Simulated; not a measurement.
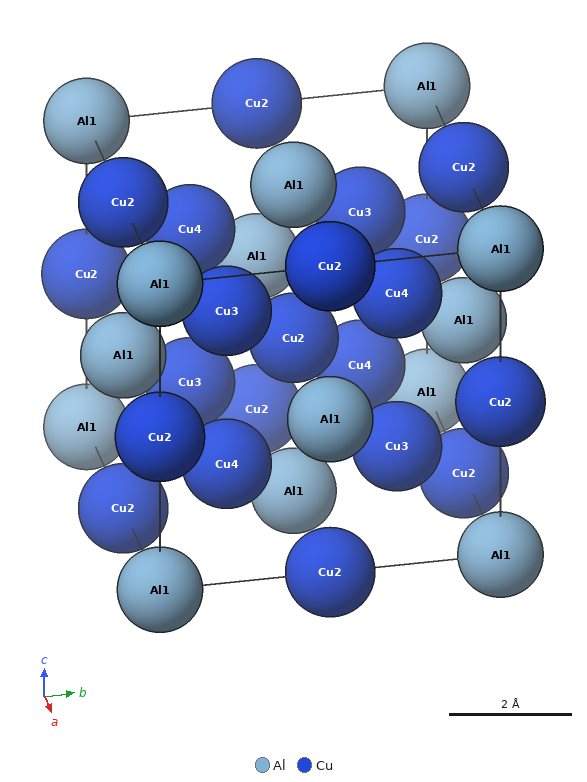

The structure as given in the input (spheres-only view of the cell 4 times as large as that of the calculation, set on its symmetry axes, seen at an oblique angle; atoms are numbered from 1 in the order of the input).

# Two runs on AlCu3

System: AlCu3 (4 atoms in the cell).
Method of run 1: DFT r2SCAN, scalar-relativistic, plane waves, PAW, no spin polarisation.

The structure derives from a Materials Project entry. Text and figures count atoms from 1; the logs count them from 0 in places.

## The input, run 1
```yaml
crystal:
  lattice:
    - [0.0, 2.8614708121, 2.8614708121]
    - [2.8614708121, 0.0, 2.8614708121]
    - [2.8614708121, 2.8614708121, 0.0]
  atoms:
    - { symbol: Al, position: [0.0, 0.0, 0.0] }
    - { symbol: Cu, position: [0.5, 0.5, 0.5] }
    - { symbol: Cu, position: [0.25, 0.25, 0.25] }
    - { symbol: Cu, position: [0.75, 0.75, 0.75] }
basis:
  ecutwfc: 500
kpoints:
  mp_grid: { grid: [12, 12, 12] }
hamiltonian:
  xc: r2scan
scf:
  occupations: { method: gaussian, width: 0.1 }
output:
  forces: true
  stress: true
  eigenvalues: true
```

Command:
```bash
dft run input.yaml --threads 1 --pin off --max-ram 2560MiB --backend cpu --events-out ev --progress --plain --runs-dir out
```

Hardware: 1 thread of Intel Xeon @ 2.50GHz (Skylake/Cascade Lake), 32 GiB of memory available, shared host.

## Output, shortened to warnings, some set-up lines, iterations and results (run 1)
```
Basis set: ecut = 500 eV, 1243 PW (Γ), exchange–correlation on 120×120×120 points (64 copies of the dense FFT grid, shifted against one another)
Symmetry: 48 space group operations
k-points: 72 of 1728
Initial density: superposition of atomic densities (neutral atoms: chi_scale 0, normalization atom), corrected by the library's trained network
[...]
SCF iter   1: F=—  HF=-20434.900026 eV  |F-HF|=—  |Δ(HF+E_count)|=         —  Δρ=3.79e-2  dr2=4.05e-1  dr2_τ=8.14e-3  ethr=1.77e-3  ⟨swp⟩=5.1  Hψ=8932  notcnv=0  defer=6
SCF iter   2: F=—  HF=-20434.995865 eV  |F-HF|=—  |Δ(HF+E_count)|=   9.58e-2  Δρ=4.66e-2  dr2=6.26e-1  dr2_τ=4.13e-3  ethr=6.76e-4  ⟨swp⟩=2.5  Hψ=5041  notcnv=0  defer=102
SCF iter   3: F=—  HF=-20434.842506 eV  |F-HF|=—  |Δ(HF+E_count)|=   1.53e-1  Δρ=6.24e-3  dr2=1.10e-2  dr2_τ=2.17e-4  ethr=6.76e-4  ⟨swp⟩=2.0  Hψ=4319  notcnv=0  defer=103
SCF iter   4: F=—  HF=-20434.845435 eV  |F-HF|=—  |Δ(HF+E_count)|=   2.93e-3  Δρ=1.16e-2  dr2=4.46e-2  dr2_τ=1.44e-4  ethr=1.83e-5  ⟨swp⟩=2.0  Hψ=5183  notcnv=0  defer=105
SCF iter   5: F=—  HF=-20434.838377 eV  |F-HF|=—  |Δ(HF+E_count)|=   7.06e-3  Δρ=1.09e-3  dr2=5.61e-4  dr2_τ=3.05e-6  ethr=1.83e-5  ⟨swp⟩=2.0  Hψ=4035  notcnv=0  defer=105
SCF iter   6: F=—  HF=-20434.838284 eV  |F-HF|=—  |Δ(HF+E_count)|=   9.25e-5  Δρ=1.68e-4  dr2=8.02e-6  dr2_τ=3.52e-7  ethr=9.36e-7  ⟨swp⟩=1.5  Hψ=3379  notcnv=0  defer=105
SCF iter   7: F=—  HF=-20434.838281 eV  |F-HF|=—  |Δ(HF+E_count)|=   2.98e-6  Δρ=2.80e-5  dr2=1.45e-7  dr2_τ=9.72e-9  ethr=1.34e-8  ⟨swp⟩=2.0  Hψ=3702  notcnv=0  defer=105
SCF iter   8: F=-20434.838282 eV  HF=-20434.838282 eV  |F-HF|=1.43e-8  |Δ(HF+E_count)|=   1.98e-7  Δρ=7.47e-6  dr2=1.44e-8  dr2_τ=1.08e-10  ethr=1.67e-10  ⟨swp⟩=8.1  Hψ=11236 …
SCF 1 converged in 8 iterations: F = -20434.838282 eV  dr2 = 1.44e-8
SCF converged after 8 iterations
Free energy (F): -20434.838282 eV
Harris-Foulkes:  -20434.838282 eV  (|F-HF|=1.43e-8)
Internal energy: -20434.833308 eV  (E = F + TS)
E sigma→0 (E₀):  -20434.835795 eV
Entropy (-TS):   -0.004974 eV (-1.244 meV/atom)
Fermi energy:    15.773346 eV
--- Per-component energies (eV) ---
  E_band       = -1206.654762
  E_kinetic    = 926.030379
  E_local      = -13776.718697  (includes V_loc(G=0)·N_el)
  E_nonlocal   = 1191.558429
  E_hartree    = 6151.969553
  E_xc         = -291.138918
  E_vxc        = -410.405873  (∫ρ·V_xc dr)
  E_paw        = -5503.889770  (= ΣΔE_a)
  E_vpaw       = -1470.015250  (= ΣTr[D̂ρ^β])
  E_aug_tail   = 0.000461  (compensation charges beyond the density's cutoff)
  E_vtau       = 28.956075  (kinetic-family band-sum trace: ∫τ·v_τ [+ j·A + Jᵃ·Aᵃ] dr)
  E_ewald      = -9131.681312
  E_core_change = -0.963432  (= ΣΔE_core)
  E_smearing   = -0.004974  (= −TS)
  E_closure    = 0.000000  (closes the sum)
  Σ components = -20434.838282   (vs F -20434.838282, Δ=0.00e0)
--- Forces (eV/Å), atoms counted from 1 ---
  atom   1  Al    -0.00000000    -0.00000000    -0.00000000
  atom   2  Cu     0.00000000     0.00000000    -0.00000000
  atom   3  Cu    -0.00000000     0.00000000     0.00000000
  atom   4  Cu     0.00000000    -0.00000000     0.00000000
  max |Σ_I F_I| component: 1.85e-17 eV/Å
--- Stress (GPa, compression-positive) ---
        4.944934      -0.000000       0.000000
       -0.000000       4.944934      -0.000000
       -0.000000      -0.000000       4.944934
  P = ⅓ Tr σ = 4.9449 GPa (49.449 kbar)
```

For run 2 the input was changed thus:
```diff
-    - [0.0, 2.8614708121, 2.8614708121]
-    - [2.8614708121, 0.0, 2.8614708121]
-    - [2.8614708121, 2.8614708121, 0.0]
+    - [0.0, 2.9473657377, 2.9473657377]
+    - [2.9473657377, 0.0, 2.9473657377]
+    - [2.9473657377, 2.9473657377, 0.0]
```

How does run 2 compare with run 1?

With the same functional and potentials, run 2 lies 12.9 meV per atom higher. The pressure goes from 4.94 to −7.66 GPa. The volume per atom goes from 11.71 to 12.80 Å³. The number of SCF iterations is the same. The plane waves at Γ go from 1243 to 1291.

## Output, shortened to warnings, some set-up lines, iterations and results (run 2)
```
Basis set: ecut = 500 eV, 1291 PW (Γ), exchange–correlation on 128×128×128 points (64 copies of the dense FFT grid, shifted against one another)
Symmetry: 48 space group operations
k-points: 72 of 1728
Initial density: superposition of atomic densities (neutral atoms: chi_scale 0, normalization atom), corrected by the library's trained network
[...]
SCF iter   1: F=—  HF=-20434.857336 eV  |F-HF|=—  |Δ(HF+E_count)|=         —  Δρ=3.80e-2  dr2=4.53e-1  dr2_τ=6.71e-3  ethr=1.77e-3  ⟨swp⟩=5.1  Hψ=8921  notcnv=0  defer=4
SCF iter   2: F=—  HF=-20434.979401 eV  |F-HF|=—  |Δ(HF+E_count)|=   1.22e-1  Δρ=5.05e-2  dr2=8.14e-1  dr2_τ=4.54e-3  ethr=7.56e-4  ⟨swp⟩=2.5  Hψ=5058  notcnv=0  defer=101
SCF iter   3: F=—  HF=-20434.796412 eV  |F-HF|=—  |Δ(HF+E_count)|=   1.83e-1  Δρ=9.64e-3  dr2=2.93e-2  dr2_τ=5.07e-4  ethr=7.56e-4  ⟨swp⟩=2.0  Hψ=4369  notcnv=0  defer=102
SCF iter   4: F=—  HF=-20434.795248 eV  |F-HF|=—  |Δ(HF+E_count)|=   1.16e-3  Δρ=1.22e-2  dr2=5.46e-2  dr2_τ=1.70e-4  ethr=4.88e-5  ⟨swp⟩=2.0  Hψ=4871  notcnv=0  defer=103
SCF iter   5: F=—  HF=-20434.787050 eV  |F-HF|=—  |Δ(HF+E_count)|=   8.20e-3  Δρ=1.70e-3  dr2=1.32e-3  dr2_τ=7.09e-6  ethr=4.88e-5  ⟨swp⟩=2.0  Hψ=3822  notcnv=0  defer=103
SCF iter   6: F=—  HF=-20434.786813 eV  |F-HF|=—  |Δ(HF+E_count)|=   2.38e-4  Δρ=2.02e-4  dr2=1.29e-5  dr2_τ=3.83e-7  ethr=2.20e-6  ⟨swp⟩=1.3  Hψ=3301  notcnv=0  defer=103
SCF iter   7: F=—  HF=-20434.786811 eV  |F-HF|=—  |Δ(HF+E_count)|=   1.52e-6  Δρ=4.46e-5  dr2=7.81e-7  dr2_τ=1.21e-8  ethr=2.15e-8  ⟨swp⟩=2.0  Hψ=3772  notcnv=0  defer=103
SCF iter   8: F=-20434.786811 eV  HF=-20434.786811 eV  |F-HF|=9.54e-9  |Δ(HF+E_count)|=   2.43e-7  Δρ=6.04e-6  dr2=1.06e-8  dr2_τ=6.14e-11  ethr=1.67e-10  ⟨swp⟩=8.0  Hψ=11201 …
SCF 1 converged in 8 iterations: F = -20434.786811 eV  dr2 = 1.06e-8
SCF converged after 8 iterations
Free energy (F): -20434.786811 eV
Harris-Foulkes:  -20434.786811 eV  (|F-HF|=9.54e-9)
Internal energy: -20434.781986 eV  (E = F + TS)
E sigma→0 (E₀):  -20434.784399 eV
Entropy (-TS):   -0.004825 eV (-1.206 meV/atom)
Fermi energy:    14.078133 eV
--- Per-component energies (eV) ---
  E_band       = -1290.742451
  E_kinetic    = 921.063050
  E_local      = -14224.520886  (includes V_loc(G=0)·N_el)
  E_nonlocal   = 1194.422146
  E_hartree    = 6335.891408
  E_xc         = -287.875198
  E_vxc        = -405.477953  (∫ρ·V_xc dr)
  E_paw        = -5507.242310  (= ΣΔE_a)
  E_vpaw       = -1476.551355  (= ΣTr[D̂ρ^β])
  E_aug_tail   = 0.000437  (compensation charges beyond the density's cutoff)
  E_vtau       = 28.547475  (kinetic-family band-sum trace: ∫τ·v_τ [+ j·A + Jᵃ·Aᵃ] dr)
  E_ewald      = -8865.557201
  E_core_change = -0.963432  (= ΣΔE_core)
  E_smearing   = -0.004825  (= −TS)
  E_closure    = 0.000000  (closes the sum)
  Σ components = -20434.786811   (vs F -20434.786811, Δ=0.00e0)
--- Forces (eV/Å), atoms counted from 1 ---
  atom   1  Al    -0.00000000    -0.00000000     0.00000000
  atom   2  Cu     0.00000000     0.00000000     0.00000000
  atom   3  Cu    -0.00000000    -0.00000000    -0.00000000
  atom   4  Cu     0.00000000     0.00000000     0.00000000
  max |Σ_I F_I| component: 2.31e-18 eV/Å
--- Stress (GPa, compression-positive) ---
       -7.657311      -0.000000       0.000000
        0.000000      -7.657311       0.000000
        0.000000      -0.000000      -7.657311
  P = ⅓ Tr σ = -7.6573 GPa (-76.573 kbar)
```

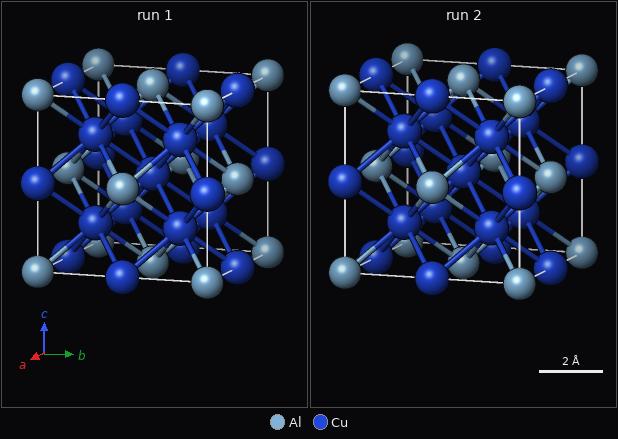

The two input geometries at one scale (ball-and-stick view of the cell 4 times as large as that of the calculation, set on its symmetry axes, seen slightly off an axis). The atoms keep their places relative to the cell (all moves are under 0.005 Å). The drawn cell changes as follows: a = b = c 5.723 → 5.895 Å (+3.0 %); the volume changes by +9.3 %. Among the contacts that change: Cu–Cu 2.478 → 2.552 Å, Al–Cu 2.478 → 2.552 Å.

## The two runs side by side

| quantity | run 1 | run 2 |
| --- | --- | --- |
| outcome | converged | converged |
| free energy per atom (eV) | −5108.7096 | −5108.6967 |
| energy per atom, smearing taken to zero (eV) | −5108.7089 | −5108.6961 |
| gap on the mesh (eV) | 0.00 | 0.00 |
| pressure (GPa) | 4.94 | −7.66 |
| volume per atom (Å³) | 11.71 | 12.80 |
| largest force (eV/Å) | 0.000 | 0.000 |
| SCF iterations | 8 | 8 |
| irreducible k-points | 72 | 72 |
| plane waves at Γ | 1243 | 1291 |
| wall time (shared host) | 14 s | 15 s |

For run 2: The cell is under a tension of 7.7 GPa at this level, so it is not at its volume of zero pressure.
